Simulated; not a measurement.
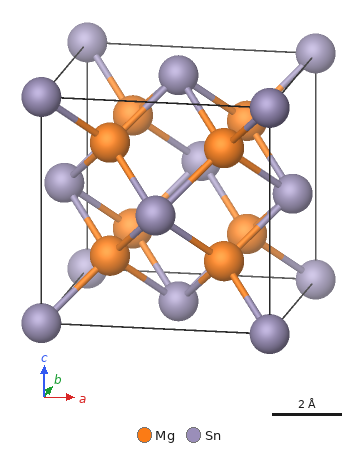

Starting structure of a crystal of Mg2Sn (a generated structure, set up in Fm-3m). Style: ball-and-stick. Shown: the conventional cell (4 times the calculation's cell), slightly off an axis. Lengths and directions refer to the drawn axes.

Case: Ca → Mg on all its sites, cell and atoms relaxed.

These are results of an electronic-structure code, DFT r2SCAN, scalar-relativistic, plane waves, PAW, not measurements.

The input:
```yaml
crystal:
  lattice:
    - [0.0, 3.3941656778, 3.3941656778]
    - [3.3941656778, 0.0, 3.3941656778]
    - [3.3941656778, 3.3941656778, 0.0]
  atoms:
    - { symbol: Mg, position: [0.75, 0.75, 0.75] }
    - { symbol: Mg, position: [0.25, 0.25, 0.25] }
    - { symbol: Sn, position: [0.0, 0.0, 0.0] }
basis:
  ecutwfc: 500
kpoints:
  mp_grid: { grid: [10, 10, 10] }
hamiltonian:
  xc: r2scan
scf:
  occupations: { method: gaussian, width: 0.01 }
output:
  forces: true
  stress: true
  eigenvalues: true
relax:
  adjacent_minimum: "off"
  f_tol: 0.01
  max_steps: 60
  cell: { stress_tol: 0.1 }
```

Run as
```bash
dft run input.yaml --threads 1 --pin off --max-ram 1331MiB --backend cpu --events-out ev --progress --plain --runs-dir out
```

> What does the optimiser find from here?

After 1 accepted move (2 points after the start) the energy has fallen by 0.5 meV per atom. All forces vanish by symmetry, so only the cell relaxes. The pressure goes from −0.54 to 0.09 GPa. The SCF was repeated once at an unchanged geometry on a basis and grid sized afresh for the cell, which shifted the energy by less than 0.05 meV per atom at most. No atom moves by more than 0.005 Å relative to the cell. The drawn cell changes as follows: a = b = c 6.788 → 6.757 Å (−0.5 %); the volume changes by −1.4 %. Among the contacts that change: Mg1–Sn3 2.939 → 2.926 Å. The space group stays Fm-3m (No. 225). The run took of the order of 26 core-seconds on a shared host.
